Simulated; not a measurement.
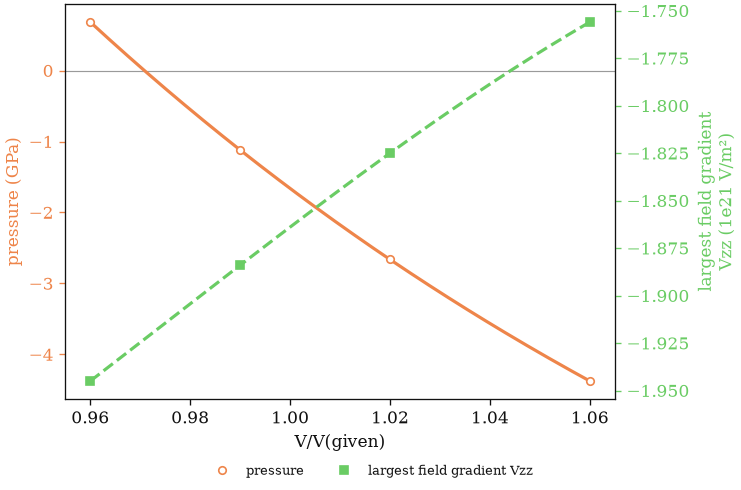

**Figure.** Pressure and largest field gradient Vzz against V/V(given) for ScCl, space group R-3m (No. 166).

V(given) is 23.25 Å³/atom.

The pressure falls from 0.683 GPa at V/V(given) 0.96 to −4.376 GPa at 1.06, and changes sign near 0.97. The largest field gradient Vzz rises from −1.945 1e21 V/m² at V/V(given) 0.96 to −1.756 1e21 V/m² at 1.06.

Method: periodic Kohn-Sham DFT of a crystal at fixed atoms, scaled to the stated factor times the given cell; pressure positive in compression. Level: PBEsol.

```
       setting             value
        method  all-electron PAW
    relativity            scalar
        k mesh          10×10×10
   occupations       Fermi–Dirac
smearing width           0.02 eV
       nucleus          Gaussian
```

Cell as given: a = 9.126 Å, b = 9.126 Å, c = 9.126 Å, α = 21.94°, β = 21.94°, γ = 21.94°; 4 atoms.

Keep in mind: no gap: field gradients move with the k mesh; the atomic fractions, and in a volume scan the shape, are frozen while scaling, which makes layered, chain and framework solids too stiff.

Input of one of the runs behind the figure:
```
crystal:
  lattice:
    - [1.7480011574, 1.0092089387, 8.9622941687]
    - [-1.7480011574, 1.0092089387, 8.9622941687]
    - [0.0, -2.0184178775, 8.9622941687]
  atoms:
    - { symbol: Sc, position: [0.2137, 0.2137, 0.2137] }
    - { symbol: Sc, position: [0.7863, 0.7863, 0.7863] }
    - { symbol: Cl, position: [0.3914, 0.3914, 0.3914] }
    - { symbol: Cl, position: [0.6086, 0.6086, 0.6086] }
kpoints:
  mp_grid: { grid: [10, 10, 10] }
scf:
  occupations: { method: fermi_dirac, width: 0.02 }
hamiltonian:
  xc: pbesol
  pseudopotentials: { kind: all_electron, datasets: crystal }
output:
  forces: true
  stress: true
  eigenvalues: true
  efg: { contact_densities: true }
```

Command:
```bash
dft run input.yaml --threads 1 --pin off --max-ram 4096MiB --backend cpu --events-out ev --progress --plain --runs-dir out
```

Time and hardware: 4 timed runs behind this (inputs of 4 atoms) took 56 to 67 s of wall time each, on one thread of Arm Neoverse V1. The hosts were shared, and the program was a development build.
